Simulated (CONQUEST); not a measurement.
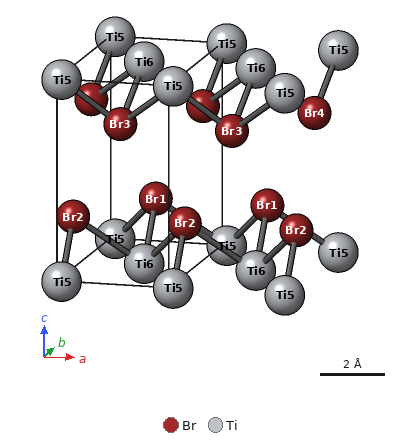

Fig. 1: The input geometry (ball-and-stick view of the cell of the calculation, repeated 2 × 1 × 1, seen slightly off an axis; atoms are numbered from 1 in the order of the input).

## TiBr$_{2}$: density-of-states run

- system: TiBr$_{2}$ (P1, 6 atoms in the cell)
- method: Kohn-Sham DFT of a periodic cell, PBE with D2, PseudoDojo NC PBE, no spin polarisation (CONQUEST 1.3)

The structure derives from an entry of the Crystallography Open Database. It belongs to a series of runs on one base structure; here: atoms moved at random by about 0.15 A.

## The input
```
IO.Title TiBr2
IO.Coordinates coords.dat
IO.FractionalAtomicCoords F
IO.Iprint 2
IO.Iprint_init 1
General.NumberOfSpecies 2
General.PseudopotentialType hamann
General.DFT_D2 T
AtomMove.TypeOfRun static
AtomMove.FullStress T
Grid.GridCutoff 120
DM.SolutionMethod diagon
Diag.MPMesh T
Diag.GammaCentred T
Diag.MPMeshX 5
Diag.MPMeshY 3
Diag.MPMeshZ 3
Diag.kT 0.00367493
minE.SCTolerance 1e-6
Diag.SmearingType 1
Diag.MPOrder 2
SC.MaxIters 100
IO.AtomChargeOutput T
IO.writeDOS T
IO.write_proj_DOS T
%block ChemicalSpeciesLabel
1 79.900 Br
2 47.880 Ti
%endblock
```

Machine: 1 thread of AMD EPYC (Zen 5), 16 GiB of memory available, shared host.

Command:
```bash
Conquest, then PostProcessCQ with the Process lines added to Conquest_input
```

## What the program printed
```
Simulation cell dimensions:     6.8578 a0 x    11.8781 a0 x    12.2681 a0

      Atomic coordinates (a0)
         Atom         X         Y         Z  Species
            1    3.4274    9.5377    3.1160        1
            2    6.8563    3.5987    3.1160        1
            3    3.2865    2.1917    9.2361        1
            4    6.7154    8.1307    9.2361        1
            5    0.2436    0.1433   12.2034        2
            6    3.6725    6.0824   12.2034        2

         Monkhorst-Pack mesh:   5 x   3 x   3 gamma-centred
        This calculation includes non-local pseudopotentials,
         with a maximum core radius of      8.22691935

    Job title: TiBr2
    Job to be run: static calculation

    Ground state search:
      Support functions represented with PAO basis
      1:1 PAO to SF mapping
      Non-spin-polarised electrons
      Solving for the K matrix using diagonalisation
      Using order  2 Methfessel-Paxton smearing

    Integration grid size:     36 x   60 x   64

    Integration grid spacing:  0.190 a0 x 0.198 a0 x 0.192 a0

    Number of species:  2
    --------------------------------------------------------
    |   #  mass (au)  Charge (e)  SF Rad (a0)  NSF  Label  |
    --------------------------------------------------------
    |   1     79.900       7.000        6.335    8  Br     |
    |   2     47.880      12.000        8.513   16  Ti     |
    --------------------------------------------------------
          SCF tolerance:                 0.00000100
          SCF iterations:               100

    The functional used will be GGA PBE96

           radial cut-off to be used is taken to be max PAO cut-off radius for this species:    5.967027

           greatest ang. mom. for making density from PAOs:  1

           radial cut-off to be used is taken to be max PAO cut-off radius for this species:    8.226919

           greatest ang. mom. for making density from PAOs:  2
    Minimum blocs/proc is     2160. Maximum blocs/proc is     2160
    set_atom_dens: In set_atomic_density, electrons :      52.000000000000
 matrix_size & matrix_size_padH =           64          64

    Screened ion int: energy:    -136.832614360374 Ha

    new_SC_potl: Starting.  Tolerance:  0.10000E-05

    PulayMixSC: Starting Pulay mixing, A_up =  0.500 A_dn =  0.500
    PulayMixSC: Spin non-polarised calculation.
          Harris-Foulkes Energy            :      -181.781151575901418 Ha
          GroundState Energy (kT --> 0)    :      -181.781180550443622 Ha
          Free Energy (E-TS)               :      -181.781190208624366 Ha
          DFT Total Energy                 :      -181.770017461896401 Ha
          Total number of electrons        :        52.000000000000611
    PulayMixSC: Pulay iteration     1 residual:              0.19779E-02
          Harris-Foulkes Energy            :      -181.777425081935547 Ha
          GroundState Energy (kT --> 0)    :      -181.777507903530648 Ha
          Free Energy (E-TS)               :      -181.777535510729024 Ha
          DFT Total Energy                 :      -181.772085044203635 Ha
          Total number of electrons        :        52.000029987247736
    PulayMixSC: Pulay iteration     2 residual:              0.10333E-02
          Harris-Foulkes Energy            :      -181.778753503227591 Ha
          GroundState Energy (kT --> 0)    :      -181.778830673036396 Ha
          Free Energy (E-TS)               :      -181.778856396305969 Ha
          DFT Total Energy                 :      -181.766582485051089 Ha
          Total number of electrons        :        52.000047715549499
    PulayMixSC: Pulay iteration     3 residual:              0.76154E-03
          Harris-Foulkes Energy            :      -181.776774182608847 Ha
          GroundState Energy (kT --> 0)    :      -181.776856581096666 Ha
          Free Energy (E-TS)               :      -181.776884047259273 Ha
          DFT Total Energy                 :      -181.774470467672899 Ha
          Total number of electrons        :        52.000059356628881
    PulayMixSC: Pulay iteration     4 residual:              0.32211E-03
          Harris-Foulkes Energy            :      -181.776260231697364 Ha
          GroundState Energy (kT --> 0)    :      -181.776350425650719 Ha
          Free Energy (E-TS)               :      -181.776380490301818 Ha
          DFT Total Energy                 :      -181.776146376230741 Ha
          Total number of electrons        :        52.000061007421039
    PulayMixSC: Pulay iteration     5 residual:              0.77596E-04
          Harris-Foulkes Energy            :      -181.776230564421411 Ha
          GroundState Energy (kT --> 0)    :      -181.776322233362379 Ha
          Free Energy (E-TS)               :      -181.776352789676025 Ha
          DFT Total Energy                 :      -181.776229359002031 Ha
          Total number of electrons        :        52.000062865018187
    PulayMixSC: Pulay iteration     6 residual:              0.84873E-05
          Harris-Foulkes Energy            :      -181.776230376137249 Ha
          GroundState Energy (kT --> 0)    :      -181.776321890089974 Ha
          Free Energy (E-TS)               :      -181.776352394740883 Ha
          DFT Total Energy                 :      -181.776230289953787 Ha
          Total number of electrons        :        52.000062233650858
    PulayMixSC: Pulay iteration     7 residual:              0.24788E-05
          Harris-Foulkes Energy            :      -181.776230635321241 Ha
          GroundState Energy (kT --> 0)    :      -181.776322192488692 Ha
          Free Energy (E-TS)               :      -181.776352711544490 Ha
          DFT Total Energy                 :      -181.776211991255963 Ha
          Total number of electrons        :        52.000061548001753
    PulayMixSC: Pulay iteration     8 residual:              0.25773E-04
          Harris-Foulkes Energy            :      -181.776230339335427 Ha
          GroundState Energy (kT --> 0)    :      -181.776321882704906 Ha
          Free Energy (E-TS)               :      -181.776352397161418 Ha
          DFT Total Energy                 :      -181.776230286250694 Ha
          Total number of electrons        :        52.000061441910447
    PulayMixSC: Pulay iteration     9 residual:              0.16968E-05
          Harris-Foulkes Energy            :      -181.776230199210431 Ha
          GroundState Energy (kT --> 0)    :      -181.776321726453801 Ha
          Free Energy (E-TS)               :      -181.776352235534915 Ha
          DFT Total Energy                 :      -181.776230198049007 Ha
          Total number of electrons        :        52.000061162167484
    PulayMixSC: Pulay iteration    10 residual:              0.27877E-06
    PulayMixSC: Reached SCF tolerance of  0.27877E-06 after     10 iterations
      | Number of electrons      =        52.000061
      |* band energy as 2Tr[K.H] =       -40.676016575662040 Ha
      |  screened ion-ion energy =      -136.832614360374293 Ha
      |  Ha correction           =        -0.205065335342200 Ha
      |  XC correction           =        -4.010049048485139 Ha
      | GS Energy with kT -> 0   =      -181.776321726453801 Ha
      | Free Energy as E-TS      =      -181.776352235534915 Ha
      |* Harris-Foulkes energy   =      -181.776230199210431 Ha
      |* DFT total energy        =      -181.776230198049007 Ha
      |  estimated accuracy      =        -0.000000001161425 Ha
    get_E_and_F: Change in energy during last step of electronic optimisation:  0.14012E-06

    BIBLIOGRAPHY: Please consider citing the following references in the conquest.bib file

    CONQUEST:         Bowler2002pt, Miyazaki2004, Nakata2020
    Basis:            Bowler2019
    DM:               Bowler:2006xr
    Pseudopotentials: Hamann2013, Bowler2019
    XC functional:    Perdew1996
```

## File coords.dat
```
    6.8578161063     0.0000000000     0.0000000000
    0.0000000000    11.8780859256     0.0000000000
    0.0000000000     0.0000000000    12.2681020011
6
  3.4274199070   9.5377110215   3.1159629591 1 T T T
  6.8563279602   3.5986680586   3.1159629591 1 T T T
  3.2864506392   2.1916731465   9.2360528596 1 T T T
  6.7153586923   8.1307161093   9.2360528596 1 T T T
  0.2435964859   0.1433209848  12.2034491035 2 T T T
  3.6725045390   6.0823639476  12.2034491035 2 T T T
```

## File PostProcessCQ.log
```
CONQUEST charge density conversion and STM image simulation

D. R. Bowler (UCL) and A. Nakata (NIMS)

  Creating projected density of states (pDOS); also generating DOS

  Calculating density of states (DOS)
    Reading k-points from eigenvalues file, not setting from input file
    Fermi level:     -0.14443 Ha   (=    -3.930 eV)
  Reading bands between   -0.100E+13Ha and    0.100E+13Ha
  Bands     1 to    64 were written out by CONQUEST
  DOS lower limit set by user:     -0.59440 Ha
  DOS upper limit set by user:      0.20560 Ha
  Sigma set by user:     0.003000 Ha
  Dividing DOS into   401 bins of width     0.002060 Ha
 iDOS_low is    11.999999987999965
  DOS between      -0.606 Ha and Ef integrates to       28.000 electrons
  DOS between      -0.606 Ha and       0.218 Ha integrates to       51.128 electrons

  Calculating projected density of states (DOS)
    Resolving in l
    Producing pDOS for all atoms in cell
  Opening block file: hilbert_make_blk.dat
  Original run on        1 processors
  Results of integrating pDOS between      -0.606 and       0.218 Ha (electrons per atom).
       Atom       Total        l=0        l=1        l=2
          1       5.117      0.055      5.062      0.000
          2       5.117      0.055      5.062      0.000
          3       5.135      0.054      5.081      0.000
          4       5.135      0.054      5.081      0.000
          5       3.748      0.423      0.019      3.306
          6       3.748      0.423      0.019      3.306
  Integrated pDOS:      28.000 electrons
```

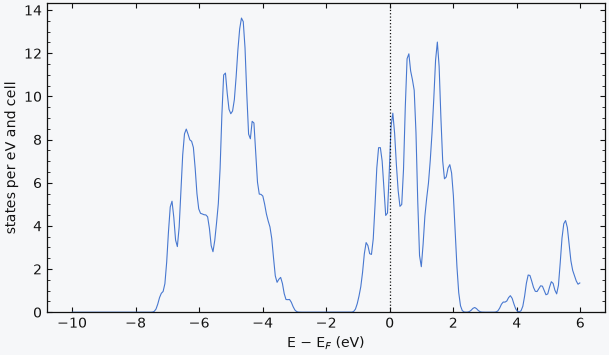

Fig. 2: Density of states from the levels on the mesh of the run, whose fine structure reflects that mesh, with energies from the Fermi level of the run. At the top of the window the curve may fall because the computed bands end.

## Key numbers

| quantity | value |
| --- | --- |
| outcome | converged |
| space group (tolerance 0.01 Å) | P1 (1) |
| electrons treated | 52 |
| free energy | −4946.3865 eV |
| Fermi energy of the self-consistent step | −3.930 eV |
| gap on the k-point mesh | none (metallic) |
| wall time | 12 s |
| peak memory | 0.52 GiB |

Points of doubt noted for this run: small atomic basis.
